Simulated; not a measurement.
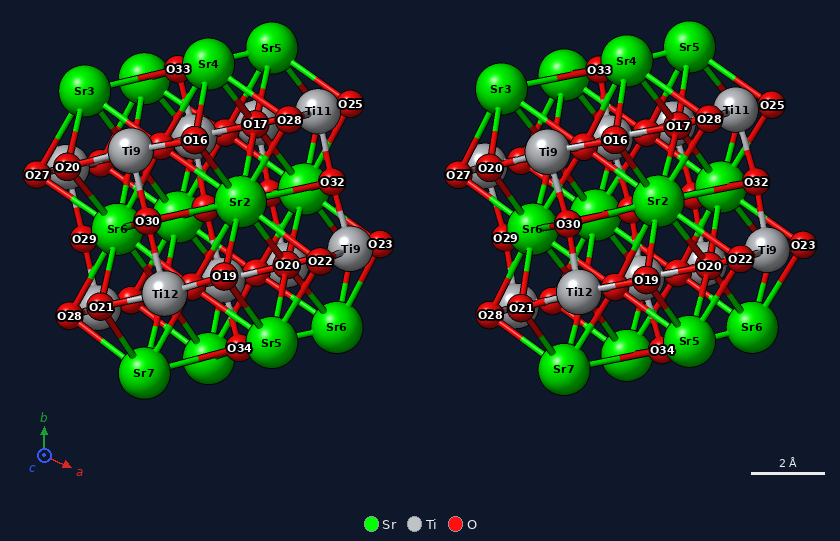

Two geometries of crystalline SrTiO₃ (set up in P1), drawn at one scale. One is the start of a relaxation, the other its converged end. A ball-and-stick model of the atoms within 5.0 Å of the atom that moves most (axes of the cell of the calculation), seen along the c axis.

Level of theory: DFT PBE, scalar-relativistic, plane waves, PAW. Set-up: plane-wave cutoff 420 eV; k-point mesh 3 × 3 × 3; occupations gaussian; smearing width 0.02 eV; no spin polarisation; atoms relaxed in a fixed cell; force threshold 0.03 eV/Å; at most 25 steps.

Question: Which geometry has the lower energy?

Answer: The right one is the relaxed one. After 4 geometry steps the energy has fallen by 24.5 meV per atom. Largest force component: 1.7 eV/Å at the start, 0.025 eV/Å at the end. An O atom moves most: 0.16 Å roughly along +a. Largest moves by element: O 0.16 Å, Ti 0.16 Å, Sr 0.13 Å. The cell doesn't change. Some distances before and after: O–Sr 2.620 → 2.883 Å, O–Sr 2.911 → 2.686 Å, O–Ti 2.090 → 1.891 Å, O–Sr 2.691 → 2.883 Å. Among the angles between lasting bonds that change: O–Ti–O 96.1° → 85.3°, O–Ti–O 94.9° → 85.3°, Sr–O–Ti 94.6° → 85.4°. The space group (tolerance 0.01 Å) goes from P1 (No. 1) to R3m (No. 160). Cost: 2.1 min on 8 threads of Arm Neoverse V1, with other jobs on the host, peak memory 3.2 GiB.
